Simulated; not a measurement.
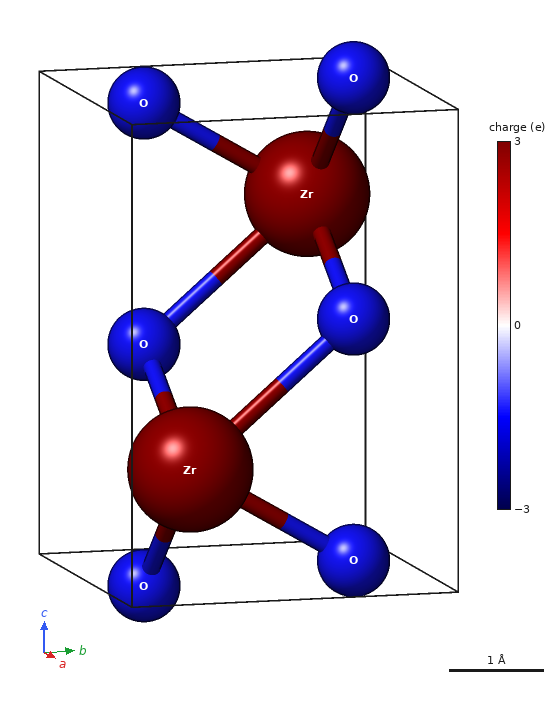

The figure gives a ball-and-stick picture of the atoms, viewed slightly off an axis. The wireframe shows the simulation cell. The atoms of this ZrO$_{2}$ cell are coloured by their Bader charge.

Results below were computed with DFT, PAW plane waves, PBE0; the settings were 420 eV cutoff, a 3×3×2 k-point mesh, Fermi-Dirac smearing of 0.053 eV, no spin polarisation.

Q: Which atoms are positive and which negative?

A: Most positive: Zr; most negative: O. Charges: about Zr +2.8 e; O -1.4 e. The transfer is large, as in an ionic solid.

The geometry is that of a structure as deposited in the Crystallography Open Database, scaled to 102.6 % of the listed volume, without relaxation. The program was used for an electronic-structure calculation on it.

At this level of theory the cell isn't at rest (stretched, at -7 GPa), so its distances can differ from those at equilibrium, the more so the softer the solid.

Run time: the run behind this (6 atoms in its input) took 27 s (wall time) on 2 threads (processor not recorded). The program was a development build.
